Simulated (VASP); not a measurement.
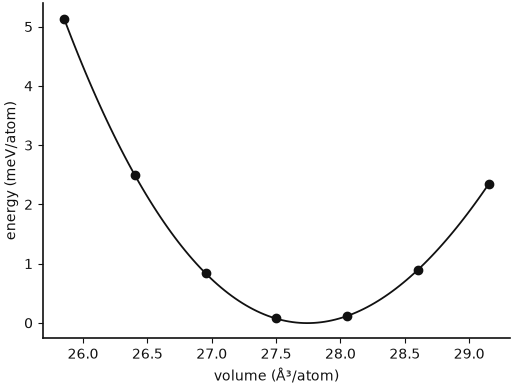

Plotted: energy against volume for RbH, space group Fm-3m (No. 225).

Starting cell:
```
CELL_PARAMETERS angstrom
0.00000 3.01850 3.01850
3.01850 0.00000 3.01850
3.01850 3.01850 0.00000
ATOMIC_POSITIONS crystal
Rb 0.00000 0.00000 0.00000
H 0.50000 0.50000 0.50000
```

Computed with VASP 6.6.1: plane-wave DFT, no spin polarisation; energies at scaled volumes of the given cell, shape and fractions fixed, counted from the fit's minimum, third-order Birch-Murnaghan fit. Level: PBE.

```tsv
setting	value
k mesh	8×8×8
occupations	Fermi–Dirac
smearing width	0.05 eV
potentials	VASP PAW PBE potentials, recommended
wave cutoff	520 eV
```

This calculation gives: equilibrium volume 27.74 Å³/atom and bulk modulus 11.4 GPa.

Now Rb is replaced by K on all its sites, which gives KH in the same structure. Predict the effect.

The equilibrium volume falls from 27.74 to 23.18 Å³/atom (−16 %) and the bulk modulus rises from 11.4 to 13.8 GPa (+21 %).

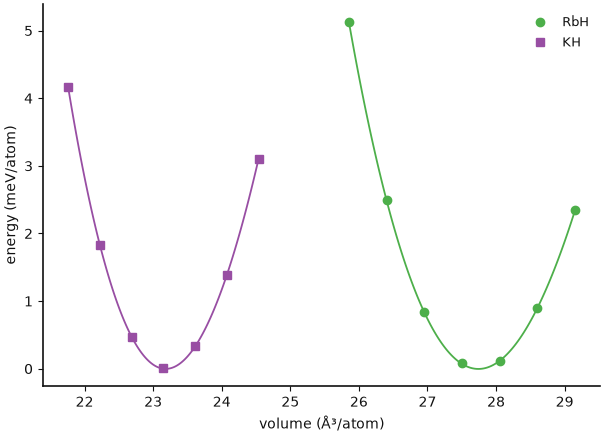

The two results together.

V0 and the bulk modulus come from third-order Birch–Murnaghan fits.

Wall times with 2 atoms in the input: PBE single point (2 runs), 15 to 16 s each; PBE equation of state (14 runs), 12 s to 1.9 min each. They ran on one MPI rank of Intel Xeon Platinum 8488C (Sapphire Rapids). Launch command: `mpirun -np 1 vasp_std > vasp.out`. Each time covers all that its run computed. The hosts were shared with other jobs, which can slow a run.
